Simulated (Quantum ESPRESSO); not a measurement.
Relax calculation of C

C (P-1, 2 atoms in the cell), set up with Kohn-Sham DFT of a periodic cell, RPBE with D3M, unnamed-code NC SR PBE (Quantum ESPRESSO 7.5).

The structure derives from an entry of the Crystallography Open Database.

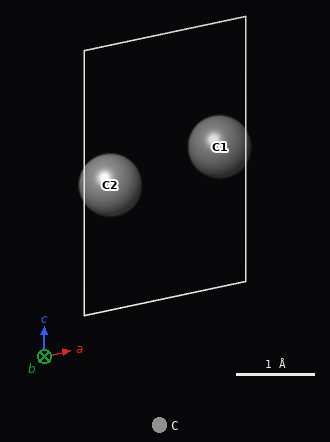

Fig. 1: The structure (ball-and-stick view of the cell of the calculation, set on other vectors, along the b axis; atoms are numbered from 1 in the order of the input). An atom can appear more than once, as a periodic image.

**The input**
```
&CONTROL
  calculation = 'relax'
  prefix = 'pwscf'
  outdir = './tmp'
  pseudo_dir = './pseudo'
  tprnfor = .true.
  disk_io = 'low'
  nstep = 40
  forc_conv_thr = 0.0004
  etot_conv_thr = 1d-05
/
&SYSTEM
  ibrav = 0
  nat = 2
  ntyp = 1
  ecutwfc = 82
  nbnd = 9
  input_dft = 'rpbe'
  occupations = 'smearing'
  smearing = 'mp'
  degauss = 0.00367493
  vdw_corr = 'grimme-d3'
  dftd3_version = 5
/
&ELECTRONS
  conv_thr = 4d-10
  electron_maxstep = 120
  mixing_beta = 0.5
  mixing_mode = 'local-TF'
/
&IONS
  ion_dynamics = 'bfgs'
/
ATOMIC_SPECIES
C     12.0110 C.upf
CELL_PARAMETERS angstrom
   1.2280263500    0.7090013400    3.3470108400
  -1.2280263500    0.7090013400    3.3470108400
   0.0000000000   -1.4180026800    3.3470108400
ATOMIC_POSITIONS crystal
C      0.1612394700    0.1359739000    0.2313502200
C      0.8387605300    0.8640261000    0.7686497800
K_POINTS automatic
5 5 5 0 0 0
```

Launched with:
```bash
OMP_NUM_THREADS=1 pw.x -in pw.in > pw.out
```

**The program's output**
```
This program is part of the open-source Quantum ESPRESSO suite
     for quantum simulation of materials; please cite
         "P. Giannozzi et al., J. Phys.:Condens. Matter 21 395502 (2009);
         "P. Giannozzi et al., J. Phys.:Condens. Matter 29 465901 (2017);
         "P. Giannozzi et al., J. Chem. Phys. 152 154105 (2020);
          URL
     in publications or presentations arising from this work. More details at

     IMPORTANT: XC functional enforced from input :
     Exchange-correlation= RPBE
                           (   1   4  44   4   0   0   0)
     Any further DFT definition will be discarded
     Please, verify this is what you really want

 program stopped due to: functional name unknown
STOP must stop!
```

**What the run reported**

```csv
quantity,value
outcome,refused by the program
space group (tolerance 0.01 Å),P-1 (2)
hardware,"1 thread of Intel Xeon (Sapphire Rapids), 16 GiB of memory available, shared host"
```

**What went wrong**

Settings noted for this run: mixing_mode set to local-TF; k set to [5, 5, 5] (from [7, 7, 7]). The program refused the input: “program stopped due to: functional name unknown”

The Quantum ESPRESSO run behind this (2 atoms in its input) lasted 0.04 s of wall time on one thread of Intel Xeon Platinum 8488C (Sapphire Rapids). The machine was shared with other jobs.
